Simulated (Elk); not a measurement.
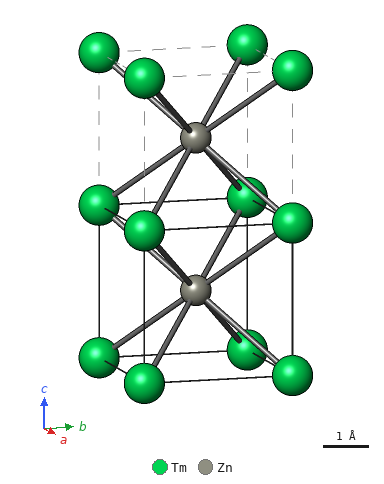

Structure drawing (ball-and-stick), viewed slightly off an axis. The drawing covers 1×1×2 cells, and the solid lines enclose one conventional unit cell. Cell: a = 3.490 Å, b = 3.490 Å, c = 3.490 Å, α = 90.00°, β = 90.00°, γ = 90.00°.

Notes on the structure:

- It has the composition TmZn.
- The structure has Pm-3m (No. 221) symmetry and a primitive cubic lattice.
- The structure is of the kind named caesium chloride (CsCl, B2) type.
- It has 2 atoms to the cell (1 Tm, 1 Zn).
- Tm sits among eight Zn in a cubic arrangement at about 3.0 Å. The Zn atoms are each bonded to eight Tm in a cubic arrangement at about 3.0 Å.
- The bonds build a three-dimensional framework.

Its origin is a structure as deposited in the Crystallography Open Database. The cell was then strained or its atoms displaced on purpose. It was set up as input for a calculation with Elk.

Timing: the Elk run behind this (2 atoms in its input) lasted 0.03 s of wall time on one thread (processor not recorded). Launch command: `OMP_NUM_THREADS=1 elk`.
